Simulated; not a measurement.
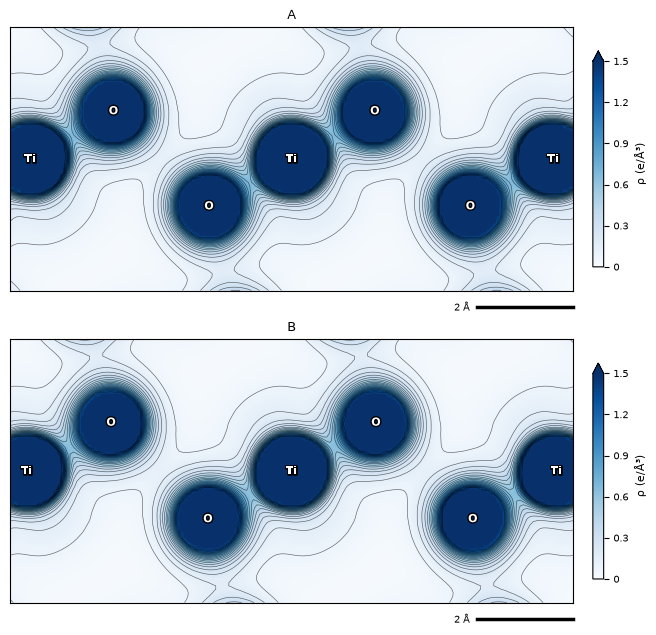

TiO2. The valence pseudo-density of two cells that differ in size, on the (11̄0) plane of each (indices in the axes of the calculation cell), at one length scale and on one colour scale: B has 11.9 Å³ an atom and A 11.5.

All numbers below come from Kohn-Sham DFT of a periodic cell, PBE, built-in PAW.

The density is the valence pseudo-density of a PAW calculation; it isn't the true density close to the nuclei.

The larger cell:

```yaml
crystal:
  lattice:
    - [2.72396, -2.72458, 0.00000]
    - [2.72396, 2.72458, 0.00000]
    - [-2.65097, 0.00000, 4.82840]
  atoms:
    - { symbol: Ti, position: [0.86589, 0.13411, 0.75000] }
    - { symbol: Ti, position: [0.13411, 0.86589, 0.25000] }
    - { symbol: O, position: [0.08876, 0.33122, 0.16715] }
    - { symbol: O, position: [0.91124, 0.66878, 0.83285] }
    - { symbol: O, position: [0.66878, 0.91125, 0.33285] }
    - { symbol: O, position: [0.33122, 0.08875, 0.66715] }
```

The smaller cell: a = 3.802 Å, b = 3.802 Å, c = 5.435 Å, α = 109.89°, β = 109.89°, γ = 90.01°.

### What does the compression do to the bonding and the properties?

From the larger cell to the smaller, Ti–O goes from 2.02 to 1.99 Å, and the density at its midpoint from 0.62 to 0.66 e/Å³; the pressure goes from −5 to 2.6 GPa; the Kohn–Sham gap goes from 2.0 eV to 2.1 eV.

Of two timed runs behind this (PBE single point; inputs of 6 atoms), the shorter took 8.1 s of wall time and the longer 9.7 s, on one thread of Intel Xeon at 2.3 GHz. Launch command: `dft run input.yaml --threads 1 --pin off --max-ram 3584MiB --backend cpu --events-out ev --progress --plain --runs-dir out`. The hosts were shared, so the times are rough. The program was a development build.
